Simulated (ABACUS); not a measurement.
## Electronic-structure run of Ni

System: Ni (Fm-3m, 1 atom in the cell).
Method: Kohn-Sham DFT of a periodic cell, SCAN, SG15 ONCV 1.2 PBE, spin-polarised (ABACUS 3.10.1).

The structure derives from a Materials Project entry. It belongs to a series of runs on one base structure; here: bands on the converged density.

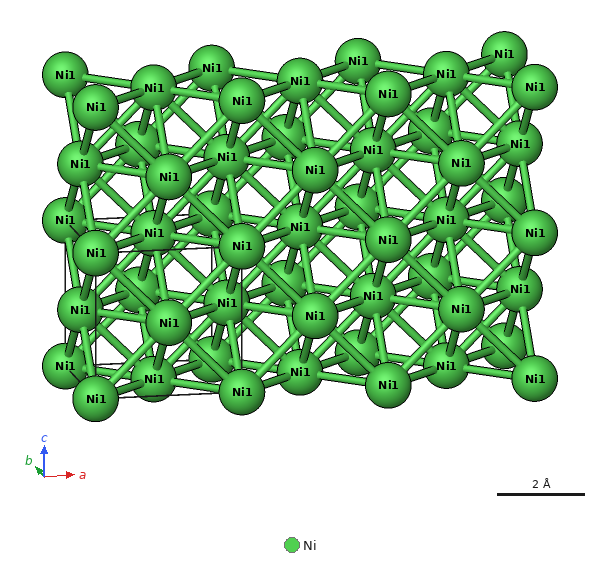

**Figure 1.** The input geometry (ball-and-stick view of the cell 4 times as large as that of the calculation, set on its symmetry axes, repeated 3 × 1 × 2, seen slightly off an axis; atoms are numbered from 1 in the order of the input).

Key numbers

```tsv
quantity	value
outcome	converged
space group (tolerance 0.01 Å)	Fm-3m (225)
electrons treated	18
Fermi energy of the self-consistent step	20.871 eV
net moment of the cell	0.73 μB
integrated absolute moment	0.93 μB
hardware	4 threads of Intel Xeon (Sapphire Rapids), 16 GiB of memory available, shared host
wall time	3 s (CPU time 11 s)
peak memory	0.36 GiB
```

Points of doubt noted for this run: home made orbitals.

Input
```
INPUT_PARAMETERS
suffix              Ni
calculation         nscf
basis_type          lcao
pseudo_dir          ./
orbital_dir         ./
symmetry            -1
dft_functional      scan
ecutwfc             100.0
pseudo_rcut         10
nspin               2
nbands              20
ks_solver           genelpa
smearing_method     fd
smearing_sigma      0.00367493
scf_thr             1e-07
scf_nmax            100
mixing_type         broyden
mixing_beta         0.4
mixing_tau          1
init_chg            file
out_band            1
```

File STRU
```
ATOMIC_SPECIES
Ni 58.6934 Ni_ONCV_PBE-1.2.upf

NUMERICAL_ORBITAL
Ni_confined-atom_7au_3s2p2d1f.orb

LATTICE_CONSTANT
4.6436225084

LATTICE_VECTORS
0.0000000000 0.7071067812 0.7071067812
0.7071067812 0.0000000000 0.7071067812
0.7071067812 0.7071067812 0.0000000000

ATOMIC_POSITIONS
Cartesian

Ni
0.0
1
0.0000000000 0.0000000000 0.0000000000 1 1 1 mag 1
```

File KPT
```
K_POINTS
12
Line
0.00000000 0.00000000 0.00000000 10 // G
0.50000000 0.00000000 0.50000000 10 // X
0.50000000 0.25000000 0.75000000 10 // W
0.37500000 0.37500000 0.75000000 10 // K
0.00000000 0.00000000 0.00000000 10 // G
0.50000000 0.50000000 0.50000000 10 // L
0.62500000 0.25000000 0.62500000 10 // U
0.50000000 0.25000000 0.75000000 10 // W
0.50000000 0.50000000 0.50000000 10 // L
0.37500000 0.37500000 0.75000000 1 // K
0.62500000 0.25000000 0.62500000 10 // U
0.50000000 0.00000000 0.50000000 1 // X
```

Launch command:
```bash
OMP_NUM_THREADS=1 mpirun -np 4 abacus > log
```

What the program printed
```
ABACUS v3.10.1

               Atomic-orbital Based Ab-initio Computation at UStc

 ------------------------------------------------------------------------------------

 READING GENERAL INFORMATION
                           global_out_dir = OUT.Ni/
                           global_in_card = INPUT
                               pseudo_dir = ./
                              orbital_dir = ./
                                    DSIZE = 4
                                    GSIZE = 1

 READING UNITCELL INFORMATION
                                    ntype = 1
                  lattice constant (Bohr) = 4.64362
              lattice constant (Angstrom) = 2.4573

 READING ATOM TYPE 1
                               atom label = Ni
                      L=0, number of zeta = 3
                      L=1, number of zeta = 2
                      L=2, number of zeta = 2
                      L=3, number of zeta = 1
             number of atom for this type = 1
               magnetization of element 1 = 1

                        TOTAL ATOM NUMBER = 1
CARTESIAN COORDINATES ( UNIT =       4.643622508400 Bohr ).
    atom                   x                   y                   z     mag                  vx                  vy                  vz
tauc_Ni1            0.0000000000        0.0000000000        0.0000000000  1.0000        0.0000000000        0.0000000000        0.0000000000

                          Volume (Bohr^3) = 70.8037
                             Volume (A^3) = 10.492

 Lattice vectors: (Cartesian coordinate: in unit of a_0)
                   +0           +0.707107           +0.707107
            +0.707107                  +0           +0.707107
            +0.707107           +0.707107                  +0
 Reciprocal vectors: (Cartesian coordinate: in unit of 2 pi/a_0)
            -0.707107           +0.707107           +0.707107
            +0.707107           -0.707107           +0.707107
            +0.707107           +0.707107           -0.707107
 The esolver type has been set to : ksdft_lcao

                PAO radial cut off (Bohr) = 10

 Read in pseudopotential file is Ni_ONCV_PBE-1.2.upf
                     pseudopotential type = NC
          exchange-correlation functional = PBE
                 nonlocal core correction = 0
                        valence electrons = 18
                                     lmax = 2
                           number of zeta = 0
                     number of projectors = 6
                           L of projector = 0
                           L of projector = 0
                           L of projector = 1
                           L of projector = 1
                           L of projector = 2
                           L of projector = 2
 XC functional updated to : scan
          exchange-correlation functional = SCAN
     initial pseudo atomic orbital number = 0
 The readin total magnetization is 1

 SETUP THE ELECTRONS NUMBER
            electron number of element Ni = 18
      total electron number of element Ni = 18
            AUTOSET number of electrons:  = 18
                           occupied bands = 9
                                   NLOCAL = 26
                                   NBANDS = 20
                                   NBANDS = 20
                                   NLOCAL = 26

%%%%%%%%%%%%%%%%%%%%%%%%%%%%%%%%%%%%%%%%%%%%%%%%%%%%%%%%%%%%%%%%%%%%%%%%%%%%%%%%%%%%%%%%%%%%%%%%%%%%%%%%%%
 Warning: the number of valence electrons in pseudopotential > 10 for Ni: [Ar] 3d8 4s2
 Pseudopotentials with additional electrons can yield (more) accurate outcomes, but may be less efficient.
 If you're confident that your chosen pseudopotential is appropriate, you can safely ignore this warning.
%%%%%%%%%%%%%%%%%%%%%%%%%%%%%%%%%%%%%%%%%%%%%%%%%%%%%%%%%%%%%%%%%%%%%%%%%%%%%%%%%%%%%%%%%%%%%%%%%%%%%%%%%%

 SETUP THE PLANE WAVE BASIS
 energy cutoff for charge/potential (unit:Ry) = 400
            fft grid for charge/potential = [ 30, 30, 30 ]
                        fft grid division = [ 2, 2, 2 ]
        big fft grid for charge/potential = [ 15, 15, 15 ]
                                     nbxx = 900
                                     nrxx = 7200

 SETUP PLANE WAVES FOR CHARGE/POTENTIAL
                    number of plane waves = 9577
                         number of sticks = 595

 PARALLEL PW FOR CHARGE/POTENTIAL
     PROC   COLUMNS(POT)             PW
        1            148           2394
        2            148           2394
        3            150           2395
        4            149           2394
 --------------- sum -------------------
        4            595           9577
                            number of |g| = 148
                                  max |g| = 218
                                  min |g| = 0

----------- Double Check Mixing Parameters Begin ------------
mixing_type: broyden
mixing_beta: 0.4
mixing_gg0: 1
mixing_gg0_min: 0.1
mixing_beta_mag: 1.6
mixing_gg0_mag: 0
mixing_ndim: 8
----------- Double Check Mixing Parameters End ------------

 SETUP K-POINTS
                                    nspin = 2
                                   nkstot = 102
K-POINTS DIRECT COORDINATES
 KPOINTS    DIRECT_X    DIRECT_Y    DIRECT_Z  WEIGHT
       1  0.00000000  0.00000000  0.00000000  1.0000
       2  0.05000000  0.00000000  0.05000000  1.0000
       3  0.10000000  0.00000000  0.10000000  1.0000
       4  0.15000000  0.00000000  0.15000000  1.0000
       5  0.20000000  0.00000000  0.20000000  1.0000
       6  0.25000000  0.00000000  0.25000000  1.0000
       7  0.30000000  0.00000000  0.30000000  1.0000
       8  0.35000000  0.00000000  0.35000000  1.0000
       9  0.40000000  0.00000000  0.40000000  1.0000
      10  0.45000000  0.00000000  0.45000000  1.0000
      11  0.50000000  0.00000000  0.50000000  1.0000
      12  0.50000000  0.02500000  0.52500000  1.0000
      13  0.50000000  0.05000000  0.55000000  1.0000
      14  0.50000000  0.07500000  0.57500000  1.0000
      15  0.50000000  0.10000000  0.60000000  1.0000
      16  0.50000000  0.12500000  0.62500000  1.0000
      17  0.50000000  0.15000000  0.65000000  1.0000
      18  0.50000000  0.17500000  0.67500000  1.0000
      19  0.50000000  0.20000000  0.70000000  1.0000
      20  0.50000000  0.22500000  0.72500000  1.0000
      21  0.50000000  0.25000000  0.75000000  1.0000
      22  0.48750000  0.26250000  0.75000000  1.0000
      23  0.47500000  0.27500000  0.75000000  1.0000
      24  0.46250000  0.28750000  0.75000000  1.0000
      25  0.45000000  0.30000000  0.75000000  1.0000
      26  0.43750000  0.31250000  0.75000000  1.0000
      27  0.42500000  0.32500000  0.75000000  1.0000
      28  0.41250000  0.33750000  0.75000000  1.0000
      29  0.40000000  0.35000000  0.75000000  1.0000
      30  0.38750000  0.36250000  0.75000000  1.0000
[... 72 further k points ...]

           k-point number in this process = 102
       minimum distributed K point number = 102
                             nks(nspin=2) = 204
                          nkstot(nspin=2) = 204

[... K-POINTS CARTESIAN COORDINATES: 204 rows ...]

[... K-POINTS DIRECT COORDINATES: 204 rows ...]

 SETUP PLANE WAVES FOR WAVE FUNCTIONS
     energy cutoff for wavefunc (unit:Ry) = 100
              fft grid for wave functions = [ 30, 30, 30 ]
                    number of plane waves = 1639
                         number of sticks = 187

 PARALLEL PW FOR WAVE FUNCTIONS
     PROC   COLUMNS(POT)             PW
        1             47            411
        2             46            409
        3             47            410
        4             47            409
 --------------- sum -------------------
        4            187           1639

 SET NONLOCAL PSEUDOPOTENTIAL PROJECTORS
 max number of nonlocal projetors among all species is 6

 -------------------------------------------
 NONSELF-CONSISTENT
 -------------------------------------------

 SETUP SEARCHING RADIUS FOR PROGRAM TO SEARCH ADJACENT ATOMS
                  longest orb rcut (Bohr) = 7
   longest nonlocal projector rcut (Bohr) = 2.3
                     search radius (Bohr) = 18.6
              searching radius is (Bohr)) = 18.6
         searching radius unit is (Bohr)) = 4.64
                         PeriodicBoundary = 1
                        Radius(unit:lat0) = 4.01
                                   glayer = [ 6, 6, 6 ]
                             glayer_minus = [ 5, 5, 5 ]

Find the coordinate range of the input atom(unit:lat0).
                                  min_tau = [ -7.07, -7.07, -7.07 ]
                                  max_tau = [ 7.07, 7.07, 7.07 ]
                                BoxNumber = [ 11, 11, 11 ]

 SETUP EXTENDED REAL SPACE GRID FOR GRID INTEGRATION
                          real space grid = [ 30, 30, 30 ]
                 big cell numbers in grid = [ 15, 15, 15 ]
             meshcell numbers in big cell = [ 2, 2, 2 ]
                        extended fft grid = [ 28, 28, 28 ]
                dimension of extened grid = [ 72, 72, 72 ]
                            UnitCellTotal = 125
              Atom number in sub-FFT-grid = 1
    Local orbitals number in sub-FFT-grid = 26
                                ParaV.nnr = 52221
                                 init_chg = file
 try to read charge from file
 Read in the charge density: OUT.Ni//Ni-CHARGE-DENSITY.restart
 try to read kinetic energy density from file
 Read in the kinetic energy density: OUT.Ni//Ni-TAU-DENSITY.restart

 LCAO ALGORITHM --------------- ION=   1  ELEC=   1--------------------------------
[... levels at 204 k points of this process ...]

          total magnetism (Bohr mag/cell) = 0.734075
       absolute magnetism (Bohr mag/cell) = 0.931316
                        nelec for spin up = 9.36704
                      nelec for spin down = 8.63296

 Density error is 0.00000000000
----------------------------------------------------------
     Energy           Rydberg                 eV
----------------------------------------------------------
 E_KohnSham     -308.1441680797      -4192.5164913533
 E_KS(sigma->0) -308.1436998805      -4192.5101211769
 E_Harris       -308.1441680797      -4192.5164913533
 E_band         -19.4327274584       -264.3958211155
 E_one_elec     -125.7775811250      -1711.2917839575
 E_Hartree      74.0309336779        1007.2425262794
 E_xc           -30.1930531278       -410.7975625553
 E_Ewald        -226.2035311064      -3077.6569307670
 E_entropy(-TS) -0.0009363983        -0.0127403528
 E_descf        0.0000000000         0.0000000000
 E_exx          0.0000000000         0.0000000000
 E_Fermi        1.5520632778         21.1169042351
----------------------------------------------------------

 charge density convergence is achieved
 final etot is -4192.5164914 eV
 EFERMI = 21.116904235 eV

 STATE ENERGY(eV) AND OCCUPATIONS    NSPIN == 2
SPIN UP :
 1/102 kpoint (Cartesian) = 0.0000 0.0000 0.0000 (312 pws)
       1       -86.5189     0.00980392
       2       -46.0423     0.00980392
       3       -46.0423     0.00980392
       4       -46.0423     0.00980392
       5        11.2004     0.00980392
       6        17.6363     0.00980392
       7        17.6363     0.00980392
       8        17.6363     0.00980392
       9        19.0081     0.00980392
      10        19.0081     0.00980392
      11        46.7122        0.00000
      12        51.3057        0.00000
      13        51.3057        0.00000
      14        51.3057        0.00000
      15        54.7016        0.00000
      16        54.7016        0.00000
      17        54.7016        0.00000
      18        67.0539        0.00000
      19        67.0539        0.00000
      20        67.0539        0.00000

 2/102 kpoint (Cartesian) = 0.0000 0.070711 0.0000 (311 pws)
       1       -86.5176     0.00980392
       2       -46.0483     0.00980392
       3       -46.0446     0.00980392
       4       -46.0446     0.00980392
       5        11.3401     0.00980392
       6        17.5858     0.00980392
       7        17.6750     0.00980392
       8        17.6750     0.00980392
       9        18.9621     0.00980392
      10        19.0258     0.00980392
      11        46.2557        0.00000
      12        49.8417        0.00000
      13        49.8417        0.00000
      14        50.6027        0.00000
      15        55.5589        0.00000
      16        56.2449        0.00000
      17        56.2449        0.00000
      18        62.9883        0.00000
      19        67.4524        0.00000
      20        67.4524        0.00000

 3/102 kpoint (Cartesian) = 0.0000 0.14142 0.0000 (307 pws)
       1       -86.5140     0.00980392
       2       -46.0656     0.00980392
       3       -46.0512     0.00980392
       4       -46.0512     0.00980392
       5        11.7530     0.00980392
       6        17.4407     0.00980392
       7        17.7901     0.00980392
       8        17.7901     0.00980392
       9        18.8328     0.00980392
      10        19.0775     0.00980392
      11        45.2806        0.00000
      12        47.5613        0.00000
      13        47.5613        0.00000
      14        49.0404        0.00000
      15        57.7532        0.00000
      16        58.1962        0.00000
      17        58.7872        0.00000
      18        58.7872        0.00000
      19        68.5682        0.00000
      20        68.5682        0.00000

 4/102 kpoint (Cartesian) = 0.0000 0.21213 0.0000 (303 pws)
       1       -86.5084     0.00980392
       2       -46.0924     0.00980392
       3       -46.0614     0.00980392
       4       -46.0614     0.00980392
       5        12.4171     0.00980392
       6        17.2187     0.00980392
       7        17.9772     0.00980392
       8        17.9772     0.00980392
       9        18.6487     0.00980392
      10        19.1586     0.00980392
      11        44.2713        0.00000
      12        45.3537        0.00000
      13        45.3537        0.00000
      14        47.1850        0.00000
      15        53.9053        0.00000
      16        60.8386        0.00000
      17        61.5350        0.00000
      18        61.5350        0.00000
      19        69.1204        0.00000
      20        70.2059        0.00000

 5/102 kpoint (Cartesian) = 0.0000 0.28284 0.0000 (303 pws)
       1       -86.5013     0.00980392
       2       -46.1261     0.00980392
       3       -46.0744     0.00980392
       4       -46.0744     0.00980392
       5        13.2806     0.00980392
       6        16.9456     0.00980392
       7        18.2279     0.00980392
       8        18.2279     0.00980392
       9        18.4716     0.00980392
      10        19.2619     0.00980392
      11        43.3274        0.00000
      12        43.3274        0.00000
      13        43.4148        0.00000
      14        44.9647        0.00000
      15        50.6524        0.00000
      16        64.5488        0.00000
      17        64.5488        0.00000
      18        64.6695        0.00000
      19        69.1270        0.00000
      20        72.1703        0.00000

 6/102 kpoint (Cartesian) = 0.0000 0.35355 0.0000 (302 pws)
       1       -86.4935     0.00980392
       2       -46.1629     0.00980392
       3       -46.0887     0.00980392
       4       -46.0887     0.00980392
       5        14.2271     0.00980392
       6        16.6510     0.00980392
       7        18.4306     0.00980392
       8        18.5279     0.00980392
       9        18.5279     0.00980392
      10        19.3776     0.00980392
      11        41.5075        0.00000
      12        41.5075        0.00000
      13        42.2572        0.00000
      14        42.7469        0.00000
      15        48.6078        0.00000
      16        67.9936        0.00000
      17        67.9936        0.00000
      18        69.2419        0.00000
      19        69.3349        0.00000
      20        74.3670        0.00000

[... levels at 198 further k points ...]

 --------------------------------------------
 !FINAL_ETOT_IS -4192.516491353265 eV
 --------------------------------------------

 Output bands in file: OUT.Ni/BANDS_1.dat

 Output bands in file: OUT.Ni/BANDS_2.dat
```

Standard output
```
ABACUS v3.10.1

               Atomic-orbital Based Ab-initio Computation at UStc

 dft_functional readin is: scan
 dft_functional in pseudopot file is: PBE
 Please make sure this is what you need

%%%%%%%%%%%%%%%%%%%%%%%%%%%%%%%%%%%%%%%%%%%%%%%%%%%%%%%%%%%%%%%%%%%%%%%%%%%%%%%%%%%%%%%%%%%%%%%%%%%%%%%%%
 Warning: the number of valence electrons in pseudopotential > 10 for Ni: [Ar] 3d8 4s2
 Pseudopotentials with additional electrons can yield (more) accurate outcomes, but may be less efficient.
 If you're confident that your chosen pseudopotential is appropriate, you can safely ignore this warning.
%%%%%%%%%%%%%%%%%%%%%%%%%%%%%%%%%%%%%%%%%%%%%%%%%%%%%%%%%%%%%%%%%%%%%%%%%%%%%%%%%%%%%%%%%%%%%%%%%%%%%%%%%

 UNIFORM GRID DIM        : 30 * 30 * 30
 UNIFORM GRID DIM(BIG)   : 15 * 15 * 15
 ---------------------------------------------------------
 ---------------------------------------------------------
 SPIN    KPOINTS         PROCESSORS  THREADS     NBASE
 2       204             4           4           26
 ---------------------------------------------------------
 Use Systematically Improvable Atomic bases
 ---------------------------------------------------------
 ELEMENT ORBITALS        NBASE       NATOM       XC
 Ni      3s2p2d1f-7au    26          1
 ---------------------------------------------------------
 Initial plane wave basis and FFT box
 ---------------------------------------------------------
 -------------------------------------------
 NONSELF-CONSISTENT :
 -------------------------------------------
 START CHARGE      : file
 ITER      TMAG       AMAG        ETOT/eV          EDIFF/eV         DRHO         DKIN     TIME/s
 GE1      7.34e-01   9.31e-01  -4.19251649e+03   0.00000000e+00   0.0000e+00   0.0000e+00   2.53
```
